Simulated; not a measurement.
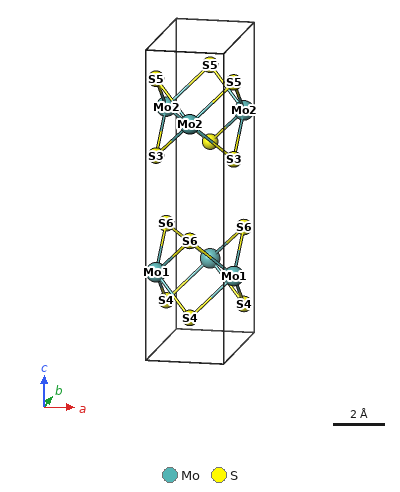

The structure (ball-and-stick view of the cell 2 times as large as that of the calculation, set on its symmetry axes, seen slightly off an axis; atoms are numbered from 1 in the order of the input).

## MoS2: one change and its effect

System: MoS2 (Cmcm, 6 atoms in the cell).
Method of the first run: DFT PBEsol, scalar-relativistic, plane waves, PAW, no spin polarisation.

The structure derives from an entry of the Crystallography Open Database. Text and figures count atoms from 1; the logs count them from 0 in places.

### Input file, the first run
```yaml
crystal:
  lattice:
    - [3.1414322073, 0.0, 0.0]
    - [-1.5707161036, 2.8429853001, 0.0]
    - [0.0, 0.0, 12.5788196111]
  atoms:
    - { symbol: Mo, position: [0.3333333333, 0.6666666667, 0.25] }
    - { symbol: Mo, position: [0.6666666667, 0.3333333333, 0.75] }
    - { symbol: S, position: [0.3333333333, 0.6666666667, 0.6260538431] }
    - { symbol: S, position: [0.6666666667, 0.3333333333, 0.1260538431] }
    - { symbol: S, position: [0.3333333333, 0.6666666667, 0.8739461569] }
    - { symbol: S, position: [0.6666666667, 0.3333333333, 0.3739461569] }
basis:
  ecutwfc: 420
kpoints:
  mp_grid: { grid: [12, 12, 2] }
hamiltonian:
  xc: pbesol
scf:
  occupations: { method: gaussian, width: 0.05 }
output:
  forces: true
  stress: true
  eigenvalues: true
```

Launched with:
```bash
dft run input.yaml --threads 1 --pin off --max-ram 2560MiB --backend cpu --events-out ev --progress --plain --runs-dir out
```

Hardware: 1 thread of Intel Xeon (Sapphire Rapids), 64 GiB of memory available, shared host.

### Output, shortened to warnings, some set-up lines, iterations and results (the first run)
```
Basis set: ecut = 420 eV, 2227 PW (Γ), exchange–correlation on 48×48×180 points (8 copies of the dense FFT grid, shifted against one another)
Symmetry: 8 space group operations
k-points: 86 of 288
Initial density: superposition of atomic densities (neutral atoms: chi_scale 0, normalization atom), corrected by the library's trained network
[...]
SCF iter   1: F=—  HF=-13340.176051 eV  |F-HF|=—  |Δ(HF+E_count)|=         —  Δρ=6.66e-3  dr2=4.10e-2  ethr=1.77e-3  ⟨swp⟩=6.5  Hψ=11808  notcnv=0
SCF iter   2: F=—  HF=-13340.176921 eV  |F-HF|=—  |Δ(HF+E_count)|=   8.71e-4  Δρ=3.56e-3  dr2=7.65e-3  ethr=7.88e-5  ⟨swp⟩=2.4  Hψ=5045  notcnv=0  defer=33
SCF iter   3: F=—  HF=-13340.178116 eV  |F-HF|=—  |Δ(HF+E_count)|=   1.20e-3  Δρ=1.74e-3  dr2=2.05e-3  ethr=1.47e-5  ⟨swp⟩=2.2  Hψ=3741  notcnv=0  defer=33
SCF iter   4: F=—  HF=-13340.178595 eV  |F-HF|=—  |Δ(HF+E_count)|=   4.78e-4  Δρ=2.00e-4  dr2=8.74e-5  ethr=3.94e-6  ⟨swp⟩=2.0  Hψ=3876  notcnv=0  defer=33
SCF iter   5: F=—  HF=-13340.178575 eV  |F-HF|=—  |Δ(HF+E_count)|=   2.01e-5  Δρ=5.11e-5  dr2=5.83e-6  ethr=1.68e-7  ⟨swp⟩=2.1  Hψ=3838  notcnv=0  defer=33
SCF iter   6: F=—  HF=-13340.178578 eV  |F-HF|=—  |Δ(HF+E_count)|=   3.78e-6  Δρ=1.34e-5  dr2=5.79e-7  ethr=1.12e-8  ⟨swp⟩=2.0  Hψ=3719  notcnv=0  defer=33
SCF iter   7: F=-13340.178579 eV  HF=-13340.178579 eV  |F-HF|=2.06e-8  |Δ(HF+E_count)|=   4.69e-7  Δρ=4.04e-6  dr2=2.62e-8  ethr=1.92e-10  ⟨swp⟩=9.1  Hψ=12383  notcnv=0
SCF 1 converged in 7 iterations: F = -13340.178579 eV  dr2 = 2.62e-8
SCF converged after 7 iterations
Free energy (F): -13340.178579 eV
Harris-Foulkes:  -13340.178579 eV  (|F-HF|=2.06e-8)
Internal energy: -13340.178579 eV  (E = F + TS)
E sigma→0 (E₀):  -13340.178579 eV
Fermi energy:    10.508425 eV
--- Per-component energies (eV) ---
  E_band       = -352.280336
  E_kinetic    = 1306.031488
  E_local      = -4117.823065  (includes V_loc(G=0)·N_el)
  E_nonlocal   = 402.477815
  E_hartree    = 1585.874224
  E_xc         = -748.789560
  E_vxc        = -805.773263  (∫ρ·V_xc dr)
  E_paw        = -8623.392013  (= ΣΔE_a)
  E_vpaw       = -308.946114  (= ΣTr[D̂ρ^β])
  E_aug_tail   = 0.000077  (compensation charges beyond the density's cutoff)
  E_ewald      = -3145.223942
  E_core_change = 0.666396  (= ΣΔE_core)
  E_smearing   = -0.000000  (= −TS)
  E_closure    = -0.000000  (closes the sum)
  Σ components = -13340.178579   (vs F -13340.178579, Δ=0.00e0)
--- Forces (eV/Å), atoms counted from 1 ---
  atom   1  Mo     0.00000000     0.20124750     0.00000000
  atom   2  Mo    -0.00000000    -0.20124750    -0.00000000
  atom   3  S      0.00000000     0.10232255     0.43317051
  atom   4  S     -0.00000000    -0.10232255     0.43317051
  atom   5  S      0.00000000     0.10232255    -0.43317051
  atom   6  S     -0.00000000    -0.10232255    -0.43317051
  max |Σ_I F_I| component: 5.55e-17 eV/Å
--- Stress (GPa, compression-positive) ---
       -3.213697      -0.000000      -0.000000
       -0.000000     -10.184013       0.000000
       -0.000000       0.000000      -3.940221
  P = ⅓ Tr σ = -5.7793 GPa (-57.793 kbar)
```

The second run used a changed input.

### The two runs side by side

| quantity | the first run | the second run |
| --- | --- | --- |
| outcome | converged | converged |
| free energy per atom (eV) | −2223.3631 | −2223.3286 |
| gap on the mesh (eV) | 0.91 | 1.11 |
| pressure (GPa) | −5.78 | 10.90 |
| volume per atom (Å³) | 18.72 | 16.84 |
| largest force (eV/Å) | 0.445 | 0.777 |
| SCF iterations | 7 | 7 |
| irreducible k-points | 86 | 86 |
| plane waves at Γ | 2227 | 1939 |
| wall time (shared host) | 11 s | 9.3 s |

Which change of the input explains these differences?

The change (lines with − go, lines with + come):
```diff
-    - [-1.5707161036, 2.8429853001, 0.0]
+    - [-1.5707161036, 2.5573264901, 0.0]
```

With the same functional and potentials, the second run lies 34.5 meV per atom higher. The gap on the mesh goes from 0.91 to 1.11 eV. The pressure goes from −5.78 to 10.90 GPa. The largest force goes from 0.445 to 0.777 eV/Å. The volume per atom goes from 18.72 to 16.84 Å³. The number of SCF iterations is the same. The plane waves at Γ go from 2227 to 1939.

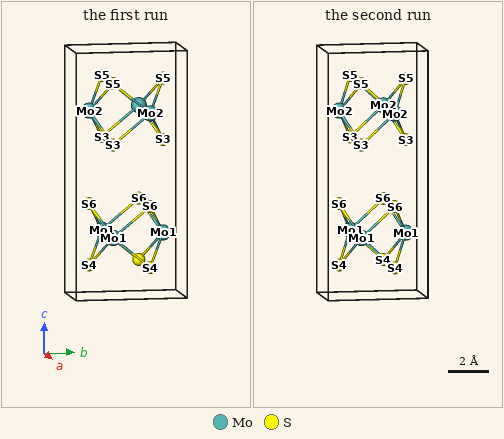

The two input geometries at one scale (ball-and-stick view of the cell 2 times as large as that of the calculation, set on its symmetry axes, seen slightly off an axis). No atom moves by more than 0.005 Å relative to the cell. Cell: a stays at 3.141 Å, b 5.686 → 5.115 Å (−10.0 %), c stays at 12.579 Å. Volume −10.0 %. Among the contacts that change: Mo1–S4 2.454 → 2.310 Å.

### Output, shortened to warnings, some set-up lines, iterations and results (the second run)
```
Basis set: ecut = 420 eV, 1939 PW (Γ), exchange–correlation on 48×48×180 points (8 copies of the dense FFT grid, shifted against one another)
Symmetry: 8 space group operations
k-points: 86 of 288
Initial density: superposition of atomic densities (neutral atoms: chi_scale 0, normalization atom), corrected by the library's trained network
[...]
SCF iter   1: F=—  HF=-13339.970191 eV  |F-HF|=—  |Δ(HF+E_count)|=         —  Δρ=7.30e-3  dr2=3.91e-2  ethr=1.77e-3  ⟨swp⟩=7.4  Hψ=13104  notcnv=0
SCF iter   2: F=—  HF=-13339.970016 eV  |F-HF|=—  |Δ(HF+E_count)|=   1.75e-4  Δρ=3.94e-3  dr2=6.65e-3  ethr=7.52e-5  ⟨swp⟩=1.8  Hψ=4268  notcnv=0  defer=14
SCF iter   3: F=—  HF=-13339.971602 eV  |F-HF|=—  |Δ(HF+E_count)|=   1.59e-3  Δρ=1.62e-3  dr2=1.77e-3  ethr=1.28e-5  ⟨swp⟩=2.5  Hψ=4214  notcnv=0  defer=14
SCF iter   4: F=—  HF=-13339.971823 eV  |F-HF|=—  |Δ(HF+E_count)|=   2.21e-4  Δρ=1.93e-4  dr2=5.90e-5  ethr=3.41e-6  ⟨swp⟩=2.0  Hψ=3672  notcnv=0  defer=14
SCF iter   5: F=—  HF=-13339.971820 eV  |F-HF|=—  |Δ(HF+E_count)|=   3.07e-6  Δρ=3.97e-5  dr2=1.52e-6  ethr=1.14e-7  ⟨swp⟩=2.0  Hψ=4097  notcnv=0  defer=14
SCF iter   6: F=—  HF=-13339.971821 eV  |F-HF|=—  |Δ(HF+E_count)|=   9.77e-7  Δρ=1.04e-5  dr2=3.03e-7  ethr=2.92e-9  ⟨swp⟩=2.2  Hψ=4073  notcnv=0  defer=14
SCF iter   7: F=-13339.971821 eV  HF=-13339.971821 eV  |F-HF|=9.37e-9  |Δ(HF+E_count)|=   1.49e-7  Δρ=3.32e-6  dr2=3.11e-8  ethr=1.92e-10  ⟨swp⟩=8.7  Hψ=11510  notcnv=0
SCF 1 converged in 7 iterations: F = -13339.971821 eV  dr2 = 3.11e-8
SCF converged after 7 iterations
Free energy (F): -13339.971821 eV
Harris-Foulkes:  -13339.971821 eV  (|F-HF|=9.37e-9)
Internal energy: -13339.971821 eV  (E = F + TS)
E sigma→0 (E₀):  -13339.971821 eV
Fermi energy:    12.002624 eV
--- Per-component energies (eV) ---
  E_band       = -273.574461
  E_kinetic    = 1325.250230
  E_local      = -4146.421215  (includes V_loc(G=0)·N_el)
  E_nonlocal   = 403.924981
  E_hartree    = 1634.734132
  E_xc         = -755.995979
  E_vxc        = -815.264992  (∫ρ·V_xc dr)
  E_paw        = -8624.686885  (= ΣΔE_a)
  E_vpaw       = -310.542763  (= ΣTr[D̂ρ^β])
  E_aug_tail   = 0.000066  (compensation charges beyond the density's cutoff)
  E_ewald      = -3177.443546
  E_core_change = 0.666396  (= ΣΔE_core)
  E_smearing   = -0.000000  (= −TS)
  E_closure    = -0.000000  (closes the sum)
  Σ components = -13339.971821   (vs F -13339.971821, Δ=0.00e0)
--- Forces (eV/Å), atoms counted from 1 ---
  atom   1  Mo    -0.00000000    -0.62353024     0.00000000
  atom   2  Mo     0.00000000     0.62353024     0.00000000
  atom   3  S     -0.00000000    -0.31427381    -0.71048265
  atom   4  S      0.00000000     0.31427381    -0.71048265
  atom   5  S     -0.00000000    -0.31427381     0.71048265
  atom   6  S      0.00000000     0.31427381     0.71048265
  max |Σ_I F_I| component: 1.67e-16 eV/Å
--- Stress (GPa, compression-positive) ---
        5.861151       0.000000       0.000000
        0.000000      19.650330       0.000000
        0.000000       0.000000       7.185581
  P = ⅓ Tr σ = 10.8990 GPa (108.990 kbar)
```
